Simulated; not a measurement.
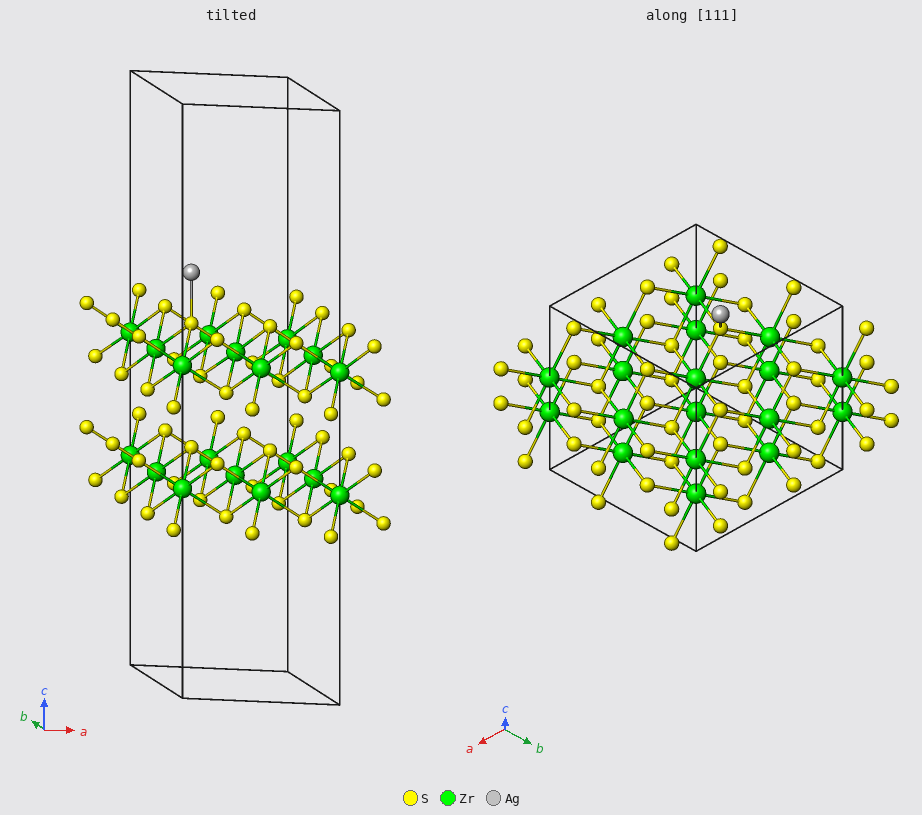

Crystal structure, ball-and-stick style, seen slightly off an axis and along [111]. The outline marks the simulation cell. Some neighbours outside the box are added.

- Its composition is Zr8AgS16.
- One cell contains 8 Zr, 1 Ag, 16 S, 25 atoms in all.
- Zr sits among six S in an octahedral arrangement. Each Ag is bonded to one S. Some metal-metal contacts may not be counted.
- Numbers of contacts at bonding distance: S 3 to 4 (mean 3.1). Some metal-metal contacts may not be counted.
- The contacts within bonding distance build ZrS2 and Zr4AgS8 layers parallel to (001).

Its origin is a structure based on an entry of the Crystallography Open Database, from which, or from its relaxed cell, a slab was cut and an adsorbate added. The atoms were relaxed in a fixed cell with DFT PBE+D3(BJ), scalar-relativistic, plane waves, PAW, but for twelve held in place.

Time and hardware: the PBE+D3(BJ) relaxation behind this (25 atoms in its input) took 4.8 min on 4 threads of Intel Xeon 6975P-C (Granite Rapids), with a peak memory of 4.3 GiB. The host was shared, and the program was a development build.
